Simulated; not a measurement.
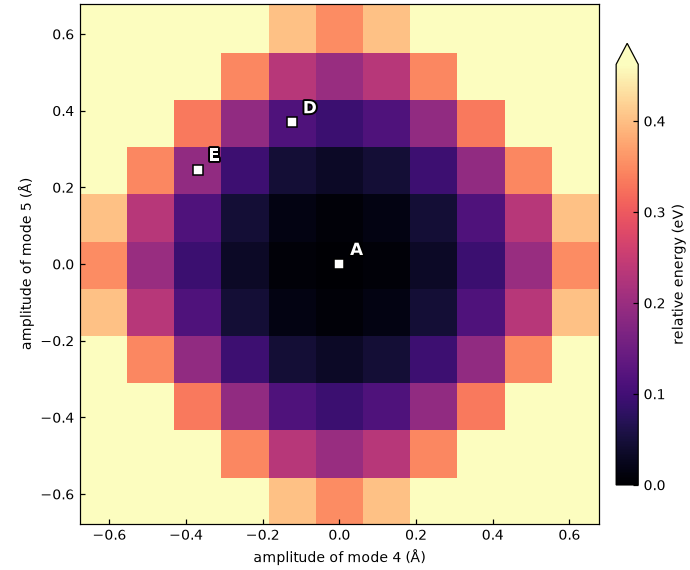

TlI (Pm-3m, No. 221; 2 atoms in the cell). The energy is mapped over two normal modes frozen in (zone-centre modes of the 2-atom cell of this scan). First axis: amplitude of mode 4 (32 cm⁻¹), largest displacement. Second axis: amplitude of mode 5 (32 cm⁻¹), largest displacement. Nothing is relaxed (the cell and all other modes fixed). The scan uses an 11 × 11 grid; 21 points were computed and 100 follow by symmetry. Points are written as (first, second). Energies are in eV per cell, from the lowest grid point. Method: DFT PBE+D3(BJ), scalar-relativistic, plane waves, PAW. Settings: cutoff 420 eV, k-mesh 6×6×6, gaussian smearing 0.05 eV, no spin polarisation.

Drawn: one coloured cell a grid point, one colour for all values above the top of the scale, lettered points.

Is E the lowest point of the computed grid?

No. E lies 0.19 eV above the lowest grid point, which is at (0.000 Å, 0.000 Å).

What kind of point is each of A, D, E: minimum, saddle, maximum or slope?

A: minimum; D: on a slope; E: on a slope. (In these two coordinates alone; a stationary point may lie a little off the grid point.)

Rank the lettered points by energy, lowest first.

A (0.00 eV), D (0.12 eV), E (0.19 eV).

Time and hardware: the run behind this (2 atoms in its input) took 3.3 min on one thread of Arm Neoverse V1. Launch command: `dft run input.yaml --threads 1 --pin off --max-ram 2048MiB --backend cpu --events-out ev --progress --plain --runs-dir out`. The host was shared, so the time is rough. The program was a development build.
